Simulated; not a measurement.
## What a change does: geometry relaxation on TiO$_{2}$

System: TiO$_{2}$ (6 atoms in the cell).
Method of run A: Kohn-Sham DFT of a periodic cell, BLYP with D4, built-in PAW, no spin polarisation.

The structure derives from an entry of the Crystallography Open Database. Text and figures count atoms from 1; the logs count them from 0 in places.

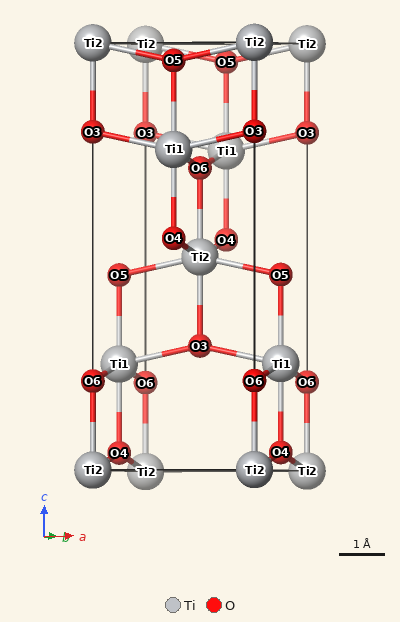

The structure as given in the input (ball-and-stick view of the cell 2 times as large as that of the calculation, set on its symmetry axes, seen at an oblique angle; atoms are numbered from 1 in the order of the input). Near neighbours in the crystal (not all of them lie inside the picture): Ti has 6 O at 1.93 to 1.98 Å; O has 3 Ti at 1.93 to 1.98 Å.

**The input, run A**
```yaml
crystal:
  lattice:
    - [-1.8921, 1.8921, 4.7573]
    - [1.8921, -1.8921, 4.7573]
    - [1.8921, 1.8921, -4.7573]
  atoms:
    - { symbol: Ti, position: [0.75, 0.25, 0.5] }
    - { symbol: Ti, position: [0.0, 0.0, 0.0] }
    - { symbol: O, position: [0.7919, 0.7919, 0.0] }
    - { symbol: O, position: [0.5419, 0.0419, 0.5] }
    - { symbol: O, position: [0.9581, 0.4581, 0.5] }
    - { symbol: O, position: [0.2081, 0.2081, 0.0] }
hamiltonian:
  xc: blyp
  pseudopotentials: { kind: paw }
  dispersion: d4
kpoints:
  mp_grid: { grid: [10, 10, 10] }
scf:
  occupations: { method: fermi_dirac, width: 0.05 }
output:
  forces: true
  stress: true
relax:
  f_tol: 0.01
  max_steps: 40
  cell: { stress_tol: 0.05 }
```

Launched with:
```bash
dft run input.yaml --threads 2 --pin off --max-ram 5632MiB --backend cpu --events-out ev --progress --plain --runs-dir out
```

Hardware: 2 threads of Intel Xeon @ 2.50GHz (Skylake/Cascade Lake), 189 GiB of memory available, shared host.

**Output, shortened to warnings, some set-up lines, iterations and results (run A)**
```
Basis set: ecut = 420 eV, 1315 PW (Γ), FFT grids on a1+a3, a2+a3, a3, exchange–correlation on 54×54×80 points (8 copies of the dense FFT grid, shifted against one another)
Symmetry: 16 space group operations
k-points: 102 of 1000
Initial density: superposition of atomic densities (neutral atoms: chi_scale 0, normalization atom), corrected by the library's trained network
[...]
SCF iter   1: F=—  HF=-7300.528134 eV  |F-HF|=—  |Δ(HF+E_count)|=         —  Δρ=2.07e-2  dr2=2.06e-1  ethr=1.77e-3  ⟨swp⟩=4.6  Hψ=12427  notcnv=0
SCF iter   2: F=—  HF=-7300.551044 eV  |F-HF|=—  |Δ(HF+E_count)|=   2.29e-2  Δρ=2.38e-2  dr2=3.98e-1  ethr=4.29e-4  ⟨swp⟩=2.0  Hψ=5938  notcnv=0  defer=166
SCF iter   3: F=—  HF=-7300.482424 eV  |F-HF|=—  |Δ(HF+E_count)|=   6.86e-2  Δρ=3.77e-3  dr2=8.98e-3  ethr=4.29e-4  ⟨swp⟩=2.0  Hψ=4563  notcnv=0  defer=166
SCF iter   4: F=—  HF=-7300.481283 eV  |F-HF|=—  |Δ(HF+E_count)|=   1.14e-3  Δρ=8.66e-4  dr2=1.64e-4  ethr=1.87e-5  ⟨swp⟩=2.3  Hψ=4924  notcnv=0  defer=166
SCF iter   5: F=—  HF=-7300.481439 eV  |F-HF|=—  |Δ(HF+E_count)|=   1.56e-4  Δρ=1.47e-4  dr2=1.52e-5  ethr=3.42e-7  ⟨swp⟩=2.3  Hψ=5096  notcnv=0  defer=166
[... 42 lines ...]
SCF iter   4: F=—  HF=-7300.494909 eV  |F-HF|=—  |Δ(HF+E_count)|=   1.12e-8  Δρ=1.96e-6  dr2=2.59e-9  ethr=7.15e-11  ⟨swp⟩=2.0  Hψ=4212  notcnv=0
SCF iter   5: F=—  HF=-7300.494909 eV  |F-HF|=—  |Δ(HF+E_count)|=   1.67e-9  Δρ=8.76e-7  dr2=2.61e-10  ethr=5.39e-12  ⟨swp⟩=2.0  Hψ=4069  notcnv=0
SCF iter   6: F=-7300.494909 eV  HF=-7300.494909 eV  |F-HF|=7.28e-12  |Δ(HF+E_count)|=  2.81e-10  Δρ=1.34e-7  dr2=8.86e-12  ethr=1.00e-12  ⟨swp⟩=4.4  Hψ=10015  notcnv=0
SCF 7 converged in 6 iterations: F = -7300.494909 eV  dr2 = 8.86e-12
relax step   7: F+E_penalty+E_count = -7300.49490916 eV  Δ(F+E_penalty+E_count) = -4.450e-4 eV  max|allowed force component| = 2.671e-5 eV/Å  Δτ_max = 0.0000 Å  P = +0.012 …
basis re-selected at this cell: Δ(F+E_penalty+E_count) = -4.450e-4 eV, ΔP = +0.005 GPa vs the last step (what re-selecting the basis moved, of the pressure what is left beyond the Pulay correction that the steps carried, after the strain that the cell walked since its last selection, with what the …
SCF converged after 6 iterations
Free energy (F): -7300.494909 eV
Harris-Foulkes:  -7300.494909 eV  (|F-HF|=7.28e-12)
Internal energy: -7300.494909 eV  (E = F + TS)
E sigma→0 (E₀):  -7300.494909 eV
Fermi energy:    8.517084 eV
--- Per-component energies (eV) ---
  E_band       = -450.239187
  E_kinetic    = 1247.621622
  E_local      = -3600.485513  (includes V_loc(G=0)·N_el)
  E_nonlocal   = 199.716577
  E_hartree    = 1397.433955
  E_xc         = -486.561871
  E_vxc        = -614.798487  (∫ρ·V_xc dr)
  E_paw        = -2750.234123  (= ΣΔE_a)
  E_vpaw       = -477.171700  (= ΣTr[D̂ρ^β])
  E_aug_tail   = 0.010332  (compensation charges beyond the density's cutoff)
  E_ewald      = -3305.972964
  E_disp       = -2.067810  (pairwise vdW)
  E_core_change = 0.044886  (= ΣΔE_core)
  E_smearing   = -0.000000  (= −TS)
  E_closure    = -0.000000  (closes the sum)
  Σ components = -7300.494909   (vs F -7300.494909, Δ=0.00e0)
--- Forces (eV/Å), atoms counted from 1 ---
  atom   1  Ti     0.00000000     0.00000000     0.00000000
  atom   2  Ti    -0.00000000     0.00000000     0.00000000
  atom   3  O      0.00000000     0.00000000    -0.00002671
  atom   4  O     -0.00000000     0.00000000    -0.00002671
  atom   5  O      0.00000000     0.00000000     0.00002671
  atom   6  O     -0.00000000     0.00000000     0.00002671
  max |Σ_I F_I| component: 7.37e-18 eV/Å
--- Stress (GPa, compression-positive) ---
       -0.000151       0.000000       0.000000
        0.000000      -0.000151       0.000000
        0.000000       0.000000       0.036978
  P = ⅓ Tr σ = 0.0122 GPa (0.122 kbar)
--- Relaxed structure (5 steps of the walk, 5 accepted, 2 SCFs on fresh bases) ---
  F+E_penalty+E_count = -7300.49490916 eV   max|allowed force component| = 2.671e-5 eV/Å   (the final SCF, on the basis selected at the relaxed cell)
  cell:  # Å, volume = 69.2130 Å³
    - [-1.8947101165266989, 1.8947101165266989, 4.819944324480175]
    - [1.8947101165266989, -1.8947101165266989, 4.819944324480175]
[...]
```

The input of run B differs as follows (lines with − go, lines with + come):
```diff
-  dispersion: d4
+  dispersion: d3bj
+  write_density: true
+  write_potential: true
+  elf: true
+  volumetric_format: npy
```

How does run B compare with run A?

The total energies belong to different models, so their difference says nothing on which is more stable or more accurate. The volume per atom goes from 11.54 to 11.46 Å³. The SCF takes 37 iterations over all geometry steps against 38.

**Output, shortened to warnings, some set-up lines, iterations and results (run B)**
```
Basis set: ecut = 420 eV, 1315 PW (Γ), exchange–correlation on 80×80×80 points (8 copies of the dense FFT grid, shifted against one another)
Symmetry: 16 space group operations
k-points: 102 of 1000
Initial density: superposition of atomic densities (neutral atoms: chi_scale 0, normalization atom), corrected by the library's trained network
[...]
SCF iter   1: F=—  HF=-7301.361040 eV  |F-HF|=—  |Δ(HF+E_count)|=         —  Δρ=2.07e-2  dr2=2.06e-1  ethr=1.77e-3  ⟨swp⟩=4.6  Hψ=12410  notcnv=0
SCF iter   2: F=—  HF=-7301.383896 eV  |F-HF|=—  |Δ(HF+E_count)|=   2.29e-2  Δρ=2.38e-2  dr2=3.98e-1  ethr=4.29e-4  ⟨swp⟩=2.0  Hψ=5937  notcnv=0  defer=166
SCF iter   3: F=—  HF=-7301.315258 eV  |F-HF|=—  |Δ(HF+E_count)|=   6.86e-2  Δρ=3.79e-3  dr2=9.06e-3  ethr=4.29e-4  ⟨swp⟩=2.0  Hψ=4563  notcnv=0  defer=166
SCF iter   4: F=—  HF=-7301.314150 eV  |F-HF|=—  |Δ(HF+E_count)|=   1.11e-3  Δρ=8.64e-4  dr2=1.59e-4  ethr=1.89e-5  ⟨swp⟩=2.5  Hψ=5203  notcnv=0  defer=166
SCF iter   5: F=—  HF=-7301.314303 eV  |F-HF|=—  |Δ(HF+E_count)|=   1.53e-4  Δρ=1.25e-4  dr2=1.06e-5  ethr=3.31e-7  ⟨swp⟩=2.4  Hψ=5068  notcnv=0  defer=166
[... 41 lines ...]
SCF iter   3: F=—  HF=-7301.323110 eV  |F-HF|=—  |Δ(HF+E_count)|=   5.98e-9  Δρ=4.46e-6  dr2=4.40e-9  ethr=5.93e-11  ⟨swp⟩=2.0  Hψ=4667  notcnv=0
SCF iter   4: F=—  HF=-7301.323110 eV  |F-HF|=—  |Δ(HF+E_count)|=   3.42e-9  Δρ=1.68e-6  dr2=2.97e-10  ethr=9.16e-12  ⟨swp⟩=2.1  Hψ=4001  notcnv=0
SCF iter   5: F=-7301.323110 eV  HF=-7301.323110 eV  |F-HF|=7.28e-12  |Δ(HF+E_count)|=  8.45e-10  Δρ=1.68e-7  dr2=3.61e-12  ethr=1.00e-12  ⟨swp⟩=4.8  Hψ=15849  notcnv=0
SCF 7 converged in 5 iterations: F = -7301.323110 eV  dr2 = 3.61e-12
relax step   7: F+E_penalty+E_count = -7301.32311003 eV  Δ(F+E_penalty+E_count) = -2.020e-4 eV  max|allowed force component| = 8.273e-4 eV/Å  Δτ_max = 0.0000 Å  P = +0.019 …
basis re-selected at this cell: Δ(F+E_penalty+E_count) = -2.020e-4 eV, ΔP = +0.003 GPa vs the last step (what re-selecting the basis moved, of the pressure what is left beyond the Pulay correction that the steps carried, after the strain that the cell walked since its last selection, with what the …
SCF converged after 5 iterations
Free energy (F): -7301.323110 eV
Harris-Foulkes:  -7301.323110 eV  (|F-HF|=7.28e-12)
Internal energy: -7301.323110 eV  (E = F + TS)
E sigma→0 (E₀):  -7301.323110 eV
Fermi energy:    8.607063 eV
--- Per-component energies (eV) ---
  E_band       = -446.286096
  E_kinetic    = 1248.250651
  E_local      = -3583.643731  (includes V_loc(G=0)·N_el)
  E_nonlocal   = 199.739260
  E_hartree    = 1390.826454
  E_xc         = -486.705414
  E_vxc        = -614.997753  (∫ρ·V_xc dr)
  E_paw        = -2750.332431  (= ΣΔE_a)
  E_vpaw       = -477.297770  (= ΣTr[D̂ρ^β])
  E_aug_tail   = 0.010285  (compensation charges beyond the density's cutoff)
  E_ewald      = -3316.596139
  E_disp       = -2.916931  (pairwise vdW)
  E_core_change = 0.044886  (= ΣΔE_core)
  E_smearing   = -0.000000  (= −TS)
  E_closure    = -0.000000  (closes the sum)
  Σ components = -7301.323110   (vs F -7301.323110, Δ=0.00e0)
--- Forces (eV/Å), atoms counted from 1 ---
  atom   1  Ti     0.00000000     0.00000000     0.00000000
  atom   2  Ti    -0.00000000     0.00000000    -0.00000000
  atom   3  O      0.00000000     0.00000000     0.00082727
  atom   4  O     -0.00000000     0.00000000     0.00082727
  atom   5  O     -0.00000000     0.00000000    -0.00082727
  atom   6  O      0.00000000     0.00000000    -0.00082727
  max |Σ_I F_I| component: 1.04e-17 eV/Å
--- Stress (GPa, compression-positive) ---
        0.007965      -0.000000       0.000000
       -0.000000       0.007965      -0.000000
        0.000000      -0.000000       0.040047
  P = ⅓ Tr σ = 0.0187 GPa (0.187 kbar)
--- Relaxed structure (5 steps of the walk, 5 accepted, 2 SCFs on fresh bases) ---
  F+E_penalty+E_count = -7301.32311003 eV   max|allowed force component| = 8.273e-4 eV/Å   (the final SCF, on the basis selected at the relaxed cell)
  cell:  # Å, volume = 68.7337 Å³
    - [-1.89607949029619, 1.89607949029619, 4.779654526731747]
    - [1.89607949029619, -1.89607949029619, 4.779654526731747]
    - [1.89607949029619, 1.89607949029619, -4.779654526731747]
[...]
```

**The two runs side by side**

```tsv
quantity	run A	run B
outcome	converged	converged
free energy per atom (eV)	−1216.7492	−1216.8872
pressure (GPa)	0.01	0.02
volume per atom (Å³)	11.54	11.46
largest force (eV/Å)	0.000	0.001
SCF iterations	38	37
irreducible k-points	102	102
gap on the mesh (eV)	–	2.09
wall time (shared host)	73 s	83 s
```

For both runs: Points of doubt noted for this run: forces on files of another functional.
